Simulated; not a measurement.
System: AlN, space group F-43m (No. 216).

Structure:
```xyz
2
Lattice="0.0000 2.1840 2.1840 2.1840 0.0000 2.1840 2.1840 2.1840 0.0000" Properties=species:S:1:pos:R:3 pbc="T T T"
Al    0.0000    0.0000    0.0000
N     3.2760    3.2760    3.2760
```

Displacement pattern for amplitude 1 (x, y, z for each atom, in the order of the cell):
```json
{"atom": "Al1", "x": "0.00", "y": "0.00", "z": "-0.52"}
{"atom": "N2", "x": "0.00", "y": "0.00", "z": "1.00"}
```

Method: a normal mode of the cell frozen into a crystal at growing amplitude, by plane-wave density functional theory with PAW datasets, free energies less that of the undisturbed cell, pressure positive in compression; scalar-relativistic. Level: r2SCAN, no spin polarisation.

- wave cutoff: 500 eV
- k mesh: 10×10×10
- occupations: Gaussian
- smearing width: 0.05 eV
- k shift: (0, 0, 0) (mesh steps)
- start: as given

The points at mode amplitude −0.225, −0.075, 0.15 and 0.3 follow from computed ones by symmetry.

What does the calculation give for the energy change, force along the mode and pressure against mode amplitude? The mode amplitude takes the values −0.3000, −0.2250, −0.1500, −0.0750, 0.0000, 0.0375, 0.0750, 0.1125, 0.1500, 0.1875, 0.2250, 0.2625, 0.3000 Å.

The energy rises on both sides of the starting structure, which is therefore the lowest of these points. The energy change is 1394.8 meV/cell at mode amplitude −0.3000 Å and 1394.8 meV/cell at 0.3000 Å; the lowest computed point is at mode amplitude 0.0000 Å (0.0 meV/cell), in a single well. The force along the mode falls from 8.2 eV/Å at mode amplitude −0.3000 Å to −8.2 eV/Å at 0.3000 Å, and changes sign near 0.000 Å. The pressure goes from 23.9 GPa at mode amplitude −0.3000 Å to 23.9 GPa at 0.3000 Å, not monotonically, with a low of 0.3 GPa at 0.0000 Å.

```csv
"mode amplitude, largest move (Å)",energy change (meV/cell),force along the mode (eV/Å),pressure (GPa)
-0.3000,1394.8,8.2,23.9
-0.2250,824.3,6.9,14.2
-0.1500,379.0,4.9,6.7
-0.0750,96.6,2.6,1.9
0.0000,0.0,0.0,0.3
0.0375,24.3,-1.3,0.7
0.0750,96.6,-2.6,1.9
0.1125,215.6,-3.8,3.9
0.1500,379.0,-4.9,6.7
0.1875,583.2,-6.0,10.1
0.2250,824.3,-6.9,14.2
0.2625,1096.8,-7.6,18.8
0.3000,1394.8,-8.2,23.9
```

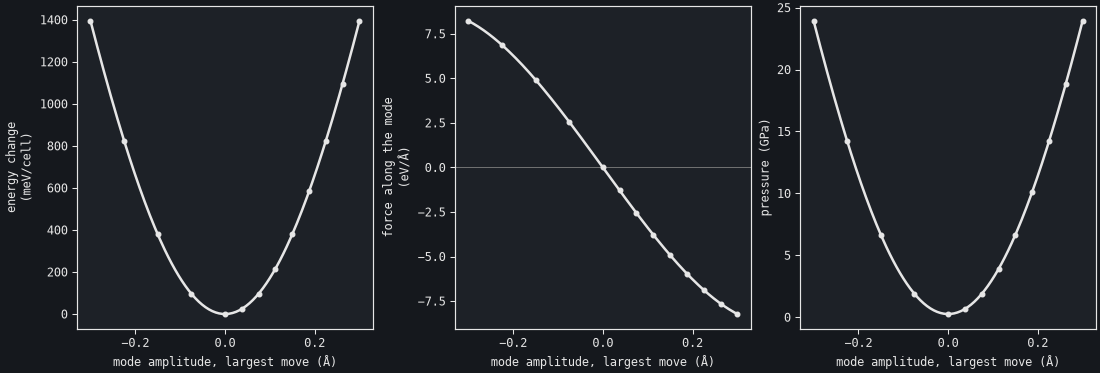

Limits of the calculation: reference crystal is not relaxed.

Run times: 9 of the runs behind this (r2SCAN single point; inputs of 2 atoms) took 6.4 to 8.2 s of wall time each (median 7 s), on 1 to 2 threads of Intel Xeon at 2.5 GHz (Skylake/Cascade Lake). Launch command of the longest: `dft run input.yaml --threads 2 --pin off --max-ram 5120MiB --backend cpu --events-out ev --progress --plain --runs-dir out`. The hosts were shared, so the times are rough. The program was a development build.
